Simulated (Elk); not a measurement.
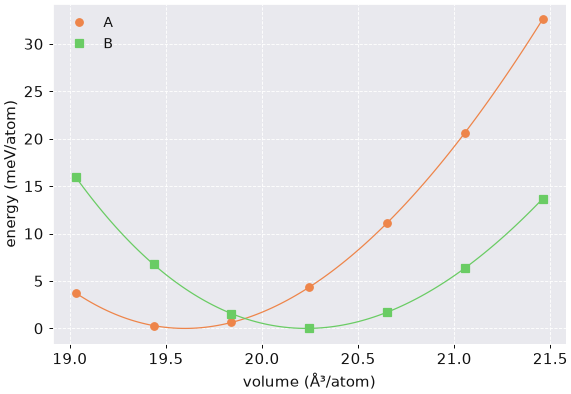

The figure compares two calculations of the energy against volume, each curve from its own zero. The first is for MgSe, space group Fm-3m (No. 225).

The cell holds 2 atoms.

How it was computed, with Elk 11.2.3 (patched build): all-electron LAPW DFT, no spin polarisation; energies at scaled volumes of the given cell, shape and fractions fixed, counted from the fit's minimum, third-order Birch-Murnaghan fit. Level: PBEsol.

| setting | value |
| --- | --- |
| k mesh | 8×8×8 |
| occupations | Fermi–Dirac |
| smearing width | 0.05 eV |
| potentials | APW+lo converged |
| program settings | rgkmax 10 |

In the second, the level changes from PBEsol to LDA.

> Which of A and B is the second calculation, and what did the change do?

A. The equilibrium volume falls from 20.23 to 19.60 Å³/atom (−3.1 %) and the bulk modulus rises from 64.8 to 69.1 GPa (+6.6 %).

V0 and the bulk modulus come from third-order Birch–Murnaghan fits.

Wall times with 2 atoms in the input: PBEsol single point, 2.3 min on 4 threads of Intel Xeon Platinum 8375C (Ice Lake); LDA equation of state, 4 min on 2 threads of Arm Neoverse V2. The times give a sense of scale, and aren't a controlled comparison. The hosts were shared with other jobs, which can slow a run.
